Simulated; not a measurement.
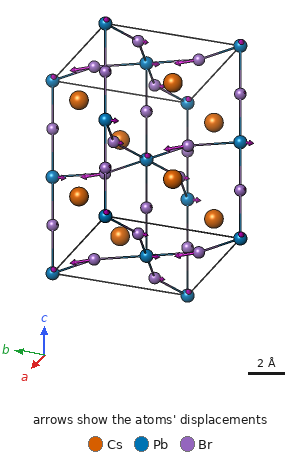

One vibrational mode of solid CsPbBr$_{3}$ at the zone centre. The purple arrows are the displacements of the atoms (eigenvector over the root of the mass), of arbitrary overall length and sign. A ball-and-stick model of the conventional cell (2 times the calculation's cell), seen from a free direction. Lengths and directions refer to the drawn axes. Only the shorter bonds are drawn.

The calculation used DFT PBEsol, scalar-relativistic, plane waves, PAW.

Input
```yaml
crystal:
  lattice:
    - [-4.0572464289, 4.0572464289, 5.9540720464]
    - [4.0572464289, -4.0572464289, 5.9540720464]
    - [4.0572464289, 4.0572464289, -5.9540720464]
  atoms:
    - { symbol: Cs, position: [0.75, 0.25, 0.5] }
    - { symbol: Cs, position: [0.25, 0.75, 0.5] }
    - { symbol: Pb, position: [0.0, 0.0, 0.0] }
    - { symbol: Pb, position: [0.5, 0.5, 0.0] }
    - { symbol: Br, position: [0.25, 0.25, 0.0] }
    - { symbol: Br, position: [0.75, 0.75, 0.0] }
    - { symbol: Br, position: [0.6844027349, 0.1844027349, 0.8688054698] }
    - { symbol: Br, position: [0.3155972651, 0.8155972651, 0.1311945302] }
    - { symbol: Br, position: [0.1844027349, 0.3155972651, 0.5] }
    - { symbol: Br, position: [0.8155972651, 0.6844027349, 0.5] }
basis:
  ecutwfc: 420
kpoints:
  mp_grid: { grid: [6, 6, 6] }
hamiltonian:
  xc: pbesol
scf:
  occupations: { method: gaussian, width: 0.05 }
output:
  eigenvalues: true
phonons:
  method: fd
  supercell: [1, 1, 1]
  amplitude: 0.02
  eigenvectors: true
  dielectric: false
```

Command:
```bash
dft run input.yaml --threads 2 --pin off --max-ram 5120MiB --backend cpu --events-out ev --progress --plain --runs-dir out
```

Frequencies are those without the non-analytic (LO–TO) term.

Q: Describe the mode and give its frequency.

A: This is the E_u mode (doubly degenerate; one member of the set is drawn) at 85 cm⁻¹, optical level 14 of 19, counted from below, infrared-active by symmetry. The Cs atoms hardly move; it stretches short Br–Pb bonds (2.97 Å); the kinetic energy is shared as Br 72 %, Pb 28 %.

Cost: the PBEsol phonon run behind this took 6.9 min on 2 threads of Arm Neoverse V2, with a peak memory of 1.9 GiB. The host was shared, so the time is rough. The program was a development build.
